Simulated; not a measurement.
**What a change does: single-point calculation on SiC**

System: SiC (P6₃mc, 4 atoms in the cell).
Method of the first run: DFT PBE, scalar-relativistic, plane waves, PAW, no spin polarisation.

The structure derives from an entry of the Crystallography Open Database. Text and figures count atoms from 1; the logs count them from 0 in places.

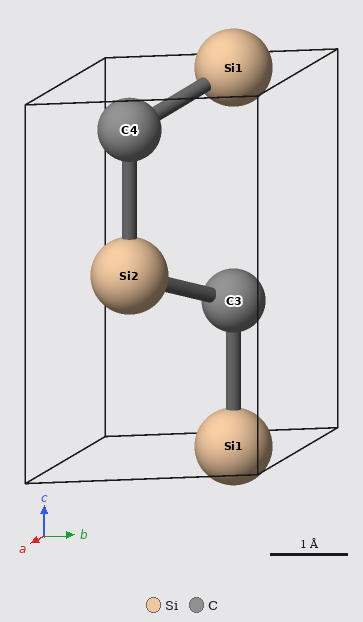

**Figure 1.** The input geometry (ball-and-stick view of the cell of the calculation, seen slightly off an axis; atoms are numbered from 1 in the order of the input). Near neighbours in the crystal (not all of them lie inside the picture): Si has 4 C at 1.87 to 1.94 Å; C has 4 Si at 1.87 to 1.94 Å.

Input file, the first run:
```yaml
crystal:
  lattice:
    - [3.076, 0.0, 0.0]
    - [-1.538, 2.663894142, 0.0]
    - [0.0, 0.0, 5.048]
  atoms:
    - { symbol: Si, position: [0.3333333333, 0.6666666667, 0.0] }
    - { symbol: Si, position: [0.6666666667, 0.3333333333, 0.5] }
    - { symbol: C, position: [0.3333333333, 0.6666666667, 0.385] }
    - { symbol: C, position: [0.6666666667, 0.3333333333, 0.885] }
basis:
  ecutwfc: 420
kpoints:
  mp_grid: { grid: [12, 12, 6] }
hamiltonian:
  xc: pbe
scf:
  occupations: { method: gaussian, width: 0.02 }
output:
  forces: true
  stress: true
  eigenvalues: true
  populations: true
```

Launched with:
```bash
dft run input.yaml --threads 1 --pin off --max-ram 2560MiB --backend cpu --events-out ev --progress --plain --runs-dir out
```

Hardware: 1 thread of Arm Neoverse V2, 24 GiB of memory available, shared host.

Output, shortened to warnings, some set-up lines, iterations and results (the first run):
```
Basis set: ecut = 420 eV, 785 PW (Γ), exchange–correlation on 48×48×72 points (8 copies of the dense FFT grid, shifted against one another)
Symmetry: 12 space group operations
k-points: 76 of 864 (time reversal used)
Initial density: superposition of atomic densities (neutral atoms: chi_scale 0, normalization atom), corrected by the library's trained network
[...]
SCF iter   1: F=—  HF=-1774.266103 eV  |F-HF|=—  |Δ(HF+E_count)|=         —  Δρ=2.44e-3  dr2=2.62e-3  ethr=1.77e-3  ⟨swp⟩=5.8  Hψ=6262  notcnv=0
SCF iter   2: F=—  HF=-1774.266034 eV  |F-HF|=—  |Δ(HF+E_count)|=   6.89e-5  Δρ=8.82e-4  dr2=1.91e-4  ethr=1.64e-5  ⟨swp⟩=2.3  Hψ=2405  notcnv=0
SCF iter   3: F=—  HF=-1774.266064 eV  |F-HF|=—  |Δ(HF+E_count)|=   2.98e-5  Δρ=3.82e-4  dr2=2.49e-5  ethr=1.19e-6  ⟨swp⟩=2.0  Hψ=1390  notcnv=0
SCF iter   4: F=—  HF=-1774.266096 eV  |F-HF|=—  |Δ(HF+E_count)|=   3.19e-5  Δρ=6.63e-5  dr2=8.75e-7  ethr=1.56e-7  ⟨swp⟩=2.5  Hψ=1509  notcnv=0
SCF iter   5: F=-1774.266097 eV  HF=-1774.266097 eV  |F-HF|=1.50e-8  |Δ(HF+E_count)|=   1.38e-6  Δρ=6.48e-6  dr2=7.79e-9  ethr=5.47e-9  ⟨swp⟩=2.2  Hψ=1514  notcnv=0
SCF iter   6: F=-1774.266098 eV  HF=-1774.266098 eV  |F-HF|=1.91e-10  |Δ(HF+E_count)|=   1.67e-8  Δρ=7.81e-7  dr2=1.45e-10  ethr=4.87e-11  ⟨swp⟩=2.0  Hψ=3101  notcnv=0
SCF 1 converged in 6 iterations: F = -1774.266098 eV  dr2 = 1.45e-10
SCF converged after 6 iterations
Free energy (F): -1774.266098 eV
Harris-Foulkes:  -1774.266098 eV  (|F-HF|=1.91e-10)
Internal energy: -1774.266098 eV  (E = F + TS)
E sigma→0 (E₀):  -1774.266098 eV
Fermi energy:    10.945990 eV
--- Per-component energies (eV) ---
  E_band       = 57.481242
  E_kinetic    = 271.758197
  E_local      = -211.044092  (includes V_loc(G=0)·N_el)
  E_nonlocal   = 103.696495
  E_hartree    = 65.202465
  E_xc         = -211.132341
  E_vxc        = -218.904490  (∫ρ·V_xc dr)
  E_paw        = -1224.175965  (= ΣΔE_a)
  E_vpaw       = -18.429747  (= ΣTr[D̂ρ^β])
  E_aug_tail   = 0.000028  (compensation charges beyond the density's cutoff)
  E_ewald      = -568.570884
  E_smearing   = -0.000000  (= −TS)
  E_closure    = 0.000000  (closes the sum)
  Σ components = -1774.266098   (vs F -1774.266098, Δ=0.00e0)
--- Forces (eV/Å), atoms counted from 1 ---
  atom   1  Si     0.00000000    -0.00000000     0.75260871
  atom   2  Si     0.00000000     0.00000000     0.75260871
  atom   3  C      0.00000000    -0.00000000    -0.75261108
  atom   4  C      0.00000000     0.00000000    -0.75261108
  max |Σ_I F_I| component: 4.74e-6 eV/Å
--- Stress (GPa, compression-positive) ---
        5.317900       0.000000       0.000000
        0.000000       5.317900       0.000000
        0.000000       0.000000       0.452857
  P = ⅓ Tr σ = 3.6962 GPa (36.962 kbar)
--- Löwdin populations: 4 sites ---
  site symbol       q [e]
     0     Si      2.9211
     1     Si      2.9211
     2      C      4.9991
     3      C      4.9991
  spilling = 0.009979 (of n_electrons = 16.000000)
```

The input of the second run differs as follows (lines with − go, lines with + come):
```diff
-    - [3.076, 0.0, 0.0]
-    - [-1.538, 2.663894142, 0.0]
-    - [0.0, 0.0, 5.048]
+    - [3.0291877723, 0.0, 0.0]
+    - [-1.5145938862, 2.6233535637, 0.0]
+    - [0.0, 0.0, 4.9686810363]
-    - { symbol: Si, position: [0.3333333333, 0.6666666667, 0.0] }
-    - { symbol: Si, position: [0.6666666667, 0.3333333333, 0.5] }
-    - { symbol: C, position: [0.3333333333, 0.6666666667, 0.385] }
-    - { symbol: C, position: [0.6666666667, 0.3333333333, 0.885] }
+    - { symbol: Si, position: [0.3333333333, 0.6666666667, 0.0045557796] }
+    - { symbol: Si, position: [0.6666666667, 0.3333333333, 0.5045557796] }
+    - { symbol: C, position: [0.3333333333, 0.6666666667, 0.3804442204] }
+    - { symbol: C, position: [0.6666666667, 0.3333333333, 0.8804442204] }
+  mixing: { preconditioner: none }
-  populations: true
```

Predict how the results change.

With the same functional and potentials, the second run lies 17.3 meV per atom higher. The gap on the mesh goes from 2.33 to 2.20 eV. The pressure goes from 3.70 to 14.95 GPa. The largest force goes from 0.753 to 0.010 eV/Å. The volume per atom goes from 10.34 to 9.87 Å³. The number of SCF iterations is the same. The plane waves at Γ go from 785 to 761.

Output, shortened to warnings, some set-up lines, iterations and results (the second run):
```
Basis set: ecut = 420 eV, 761 PW (Γ), exchange–correlation on 48×48×72 points (8 copies of the dense FFT grid, shifted against one another)
Symmetry: 12 space group operations
k-points: 76 of 864 (time reversal used)
Initial density: superposition of atomic densities (neutral atoms: chi_scale 0, normalization atom), corrected by the library's trained network
[...]
SCF iter   1: F=—  HF=-1774.196977 eV  |F-HF|=—  |Δ(HF+E_count)|=         —  Δρ=2.34e-3  dr2=2.07e-3  ethr=1.77e-3  ⟨swp⟩=5.7  Hψ=6205  notcnv=0
SCF iter   2: F=—  HF=-1774.197037 eV  |F-HF|=—  |Δ(HF+E_count)|=   5.94e-5  Δρ=8.53e-4  dr2=1.40e-4  ethr=1.29e-5  ⟨swp⟩=2.4  Hψ=2377  notcnv=0
SCF iter   3: F=—  HF=-1774.197087 eV  |F-HF|=—  |Δ(HF+E_count)|=   5.01e-5  Δρ=3.89e-4  dr2=2.26e-5  ethr=8.73e-7  ⟨swp⟩=2.2  Hψ=1452  notcnv=0
SCF iter   4: F=—  HF=-1774.197056 eV  |F-HF|=—  |Δ(HF+E_count)|=   3.04e-5  Δρ=1.10e-4  dr2=1.99e-6  ethr=1.41e-7  ⟨swp⟩=2.7  Hψ=1515  notcnv=0
SCF iter   5: F=-1774.197059 eV  HF=-1774.197059 eV  |F-HF|=4.70e-8  |Δ(HF+E_count)|=   3.00e-6  Δρ=1.49e-5  dr2=3.75e-8  ethr=1.24e-8  ⟨swp⟩=2.6  Hψ=1507  notcnv=0
SCF iter   6: F=-1774.197059 eV  HF=-1774.197059 eV  |F-HF|=3.57e-10  |Δ(HF+E_count)|=   5.26e-8  Δρ=1.35e-6  dr2=3.02e-10  ethr=2.34e-10  ⟨swp⟩=2.3  Hψ=3346  notcnv=0
SCF 1 converged in 6 iterations: F = -1774.197059 eV  dr2 = 3.02e-10
SCF converged after 6 iterations
Free energy (F): -1774.197059 eV
Harris-Foulkes:  -1774.197059 eV  (|F-HF|=3.57e-10)
Internal energy: -1774.197059 eV  (E = F + TS)
E sigma→0 (E₀):  -1774.197059 eV
Fermi energy:    11.332192 eV
--- Per-component energies (eV) ---
  E_band       = 65.125479
  E_kinetic    = 276.811971
  E_local      = -204.940524  (includes V_loc(G=0)·N_el)
  E_nonlocal   = 104.924808
  E_hartree    = 64.146217
  E_xc         = -212.805999
  E_vxc        = -221.079801  (∫ρ·V_xc dr)
  E_paw        = -1224.615045  (= ΣΔE_a)
  E_vpaw       = -18.883548  (= ΣTr[D̂ρ^β])
  E_aug_tail   = 0.000028  (compensation charges beyond the density's cutoff)
  E_ewald      = -577.718515
  E_smearing   = -0.000000  (= −TS)
  E_closure    = 0.000000  (closes the sum)
  Σ components = -1774.197059   (vs F -1774.197059, Δ=0.00e0)
--- Forces (eV/Å), atoms counted from 1 ---
  atom   1  Si     0.00000000     0.00000000     0.00951630
  atom   2  Si    -0.00000000    -0.00000000     0.00951630
  atom   3  C      0.00000000    -0.00000000    -0.00952307
  atom   4  C     -0.00000000     0.00000000    -0.00952307
  max |Σ_I F_I| component: 1.36e-5 eV/Å
--- Stress (GPa, compression-positive) ---
       14.978843      -0.000000      -0.000000
       -0.000000      14.978843       0.000000
       -0.000000      -0.000000      14.883982
  P = ⅓ Tr σ = 14.9472 GPa (149.472 kbar)
```

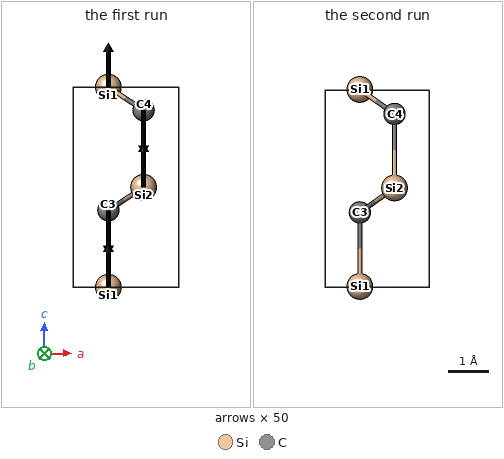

**Figure 2.** The two input geometries at one scale (ball-and-stick view of the cell of the calculation, along the b axis). The black arrows on the first give the shifts of the atoms relative to the cell, with their mean removed, magnified 50 times. The largest moves relative to the cell, 0.023 Å, are those of Si1, Si2, C3 and C4. Largest moves by element: C 0.023 Å, Si 0.023 Å. (The mean shift of all atoms is removed.) The drawn cell changes as follows: a = b 3.076 → 3.029 Å (−1.5 %), c 5.048 → 4.969 Å (−1.6 %); the volume changes by −4.5 %. Among the contacts that change: Si1–C3 1.943 → 1.868 Å, Si1–C4 1.868 → 1.854 Å.

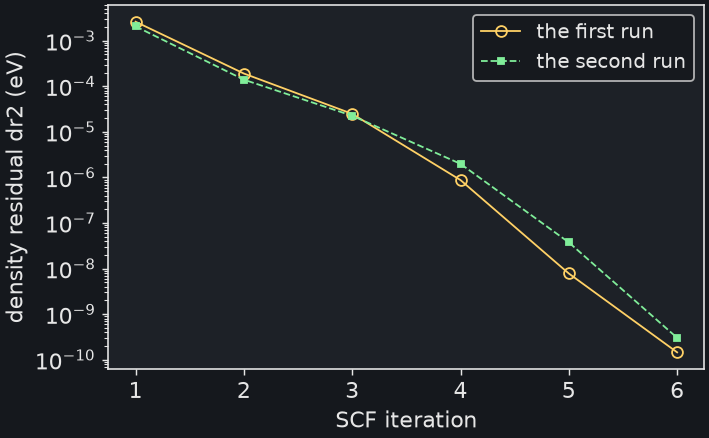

**Figure 3.** Convergence of the two runs: density residual dr2 against the SCF iteration. The first run takes 6 iterations in all, and the second run takes 6.

The two runs side by side:

| quantity | the first run | the second run |
| --- | --- | --- |
| outcome | converged | converged |
| free energy per atom (eV) | −443.5665 | −443.5493 |
| gap on the mesh (eV) | 2.33 | 2.20 |
| pressure (GPa) | 3.70 | 14.95 |
| volume per atom (Å³) | 10.34 | 9.87 |
| largest force (eV/Å) | 0.753 | 0.010 |
| SCF iterations | 6 | 6 |
| irreducible k-points | 76 | 76 |
| plane waves at Γ | 785 | 761 |
| wall time (shared host) | 4.2 s | 3.1 s |

For the second run: The cell is under a pressure of 14.9 GPa at this level, so it is not at its volume of zero pressure.
